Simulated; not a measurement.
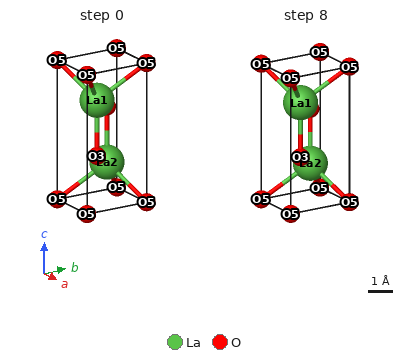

The structure of crystalline La$_{2}$O$_{3}$ (set up in P-3m1) before (left) and after (right) a relaxation, at one scale.

Style: ball-and-stick. Shown: the cell of the calculation, slightly off an axis.

Method: DFT LDA, scalar-relativistic, plane waves, PAW; settings changed.

Input
```yaml
crystal:
  lattice:
    - [3.93077788, 0.0, 0.0]
    - [-1.96538894, 3.4041535, 0.0]
    - [0.0, 0.0, 6.11195352]
  atoms:
    - { symbol: La, position: [0.66666667, 0.33333333, 0.75376432] }
    - { symbol: La, position: [0.33333333, 0.66666667, 0.24623568] }
    - { symbol: O, position: [0.66666667, 0.33333333, 0.35410935] }
    - { symbol: O, position: [0.33333333, 0.66666667, 0.64589065] }
    - { symbol: O, position: [0.0, 0.0, 0.0] }
basis:
  ecutwfc: 420
  xc_grid: 4
kpoints:
  mp_grid: { grid: [6, 6, 4] }
hamiltonian:
  xc: lda
scf:
  occupations: { method: gaussian, width: 0.02 }
  algorithm: density_mixing
  lower_state_search: light
output:
  forces: true
  eigenvalues: true
  stress: true
relax:
  adjacent_minimum: "off"
  f_tol: 0.005
  max_steps: 80
  cell: { stress_tol: 0.05 }
```

Command:
```bash
dft run input.yaml --threads 4 --pin off --max-ram 8192MiB --backend cpu --events-out ev --progress --plain --runs-dir out
```

> What changed between the two?

The energy falls by 16.1 meV per atom in 5 accepted moves (8 points after the start). The largest force component goes from 0.17 to 0.0009 eV/Å. The pressure goes from −6.33 to −0.02 GPa. The line search rejected the trial step at point 1 of the run, counted from 0. The SCF was repeated twice at an unchanged geometry on a basis and grid sized afresh for the cell, which shifted the energy by 2.3 meV per atom at most. The largest moves relative to the cell, 0.013 Å, are those of La1 and La2. La1 goes along +c. By element the largest moves are La 0.013 Å, O 0.004 Å. The volume changes by −5.0 %, with a = b 3.931 → 3.883 Å (−1.2 %), c 6.112 → 5.952 Å (−2.6 %). Among the contacts that change: La1–O5 2.723 → 2.671 Å, La1–O3 2.443 → 2.396 Å, La1–O4 2.363 → 2.334 Å. The space group stays P-3m1 (No. 164). The run took 26 s on 4 threads of Intel(R) Xeon(R) Processor @ 2.50GHz (Skylake/Cascade Lake), with other jobs on the host, peak memory 0.48 GiB.
